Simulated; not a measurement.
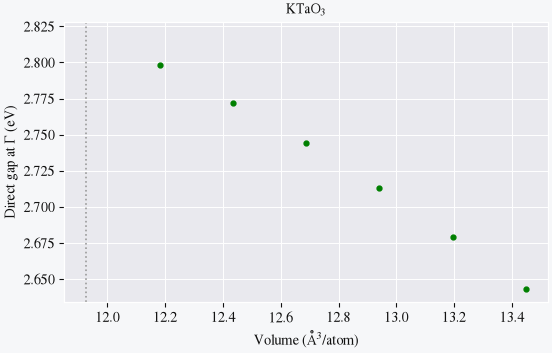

Direct gap at Γ. One run is left out (dotted line).

System: cubic perovskite-type KTaO$_{3}$, space group Pm-3m, 5 atoms in the cell. The cell is scaled uniformly. Method: PBEsol, all-electron LAPW, no spin polarisation, no spin-orbit coupling, 7×7×7 k mesh, Fermi-Dirac smearing of 0.05 eV.

```
       volume  Γ (eV)  pressure (GPa)
12.18 Å³/atom    2.80             8.5
12.43 Å³/atom    2.77             3.8
12.69 Å³/atom    2.74            −0.4
12.94 Å³/atom    2.71            −4.2
13.20 Å³/atom    2.68            −7.6
13.45 Å³/atom    2.64           −10.6
```

Estimate the values at 11.93 Å³/atom.

Answer. A fit through the other points against the logarithm of the volume gives 2.84 eV at Γ (a straight line). The run itself gives 2.82 eV, within 0.02 eV of the estimate.

What is the deformation potential dE/d ln V?

Answer. A straight line against ln V has a slope of −1.5 eV at Γ.

The smallest gap over all k points computed is 2.33, 2.28, 2.24, 2.20, 2.16, 2.11 and 2.07 eV in turn; it lies up to 0.57 eV under the lowest value plotted. Spin-orbit coupling is left out, which matters for Ta. LDA, GGA and most meta-GGA functionals understate gaps. A mesh with an odd division misses points of the zone boundary, where a smaller gap can lie.

Time and hardware: 7 timed runs behind this (PBEsol single point; inputs of 5 atoms) took 15 to 18 s of wall time each (median 16 s), on 4 threads of Intel Xeon Platinum 8375C (Ice Lake). Launch command: `dft run input.yaml --threads 4 --pin off --max-ram 12288MiB --backend cpu --events-out ev --progress --plain --runs-dir out`. The hosts were shared, so the times are rough. The program was a development build.
